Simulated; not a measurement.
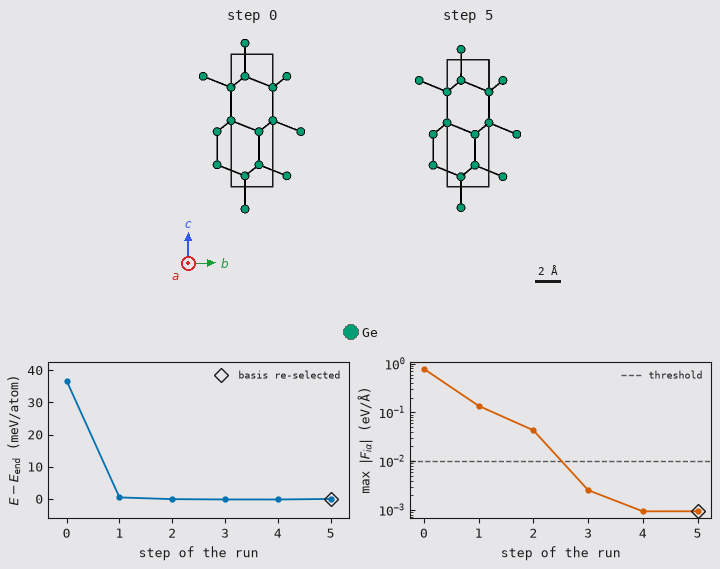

First and last geometry of a relaxation of crystalline Ge (set up in R-3m), with the history of the run. A ball-and-stick model of the conventional cell (3 times the calculation's cell), seen along the a axis. Lengths and directions refer to the drawn axes.

Case: film's bulk on the substrate's plane, third vector and atoms relaxed.

The calculation used DFT PBE, scalar-relativistic, plane waves, PAW. Set-up: plane-wave cutoff 420 eV; k-point mesh 9 × 9 × 10; occupations gaussian; smearing width 0.1 eV; no spin polarisation; cell relaxed at fixed a, b, gamma; force threshold 0.01 eV/Å; at most 50 steps.

Question: Read the history and describe the run.

Answer: It converged. The largest moves relative to the cell, 0.034 Å, are those of Ge atoms. The drawn cell changes as follows: a = b unchanged at 3.868 Å, c 10.620 → 10.186 Å (−4.1 %); the volume changes by −4.1 %. Among the contacts that change: Ge–Ge 2.655 → 2.479 Å, Ge–Ge 2.402 → 2.414 Å. Within 0.06 Å the space group is R-3m at the start and R-3m at the end; at a tighter tolerance it can be lower. After 4 accepted moves (5 points after the start) the energy has fallen by 36.7 meV per atom. Largest force component: 0.78 eV/Å at the start, 0.00094 eV/Å at the end. Pressure: 4.22 GPa at the start and 6.17 GPa at the end. At 1 point the geometry stayed and the basis and grid were re-selected for the new cell (energy shift of 0.2 meV per atom at most each time). Cost: 2.3 min on 1 thread of Intel(R) Xeon(R) Processor @ 2.50GHz (Skylake/Cascade Lake) (shared host), peak memory 0.48 GiB.
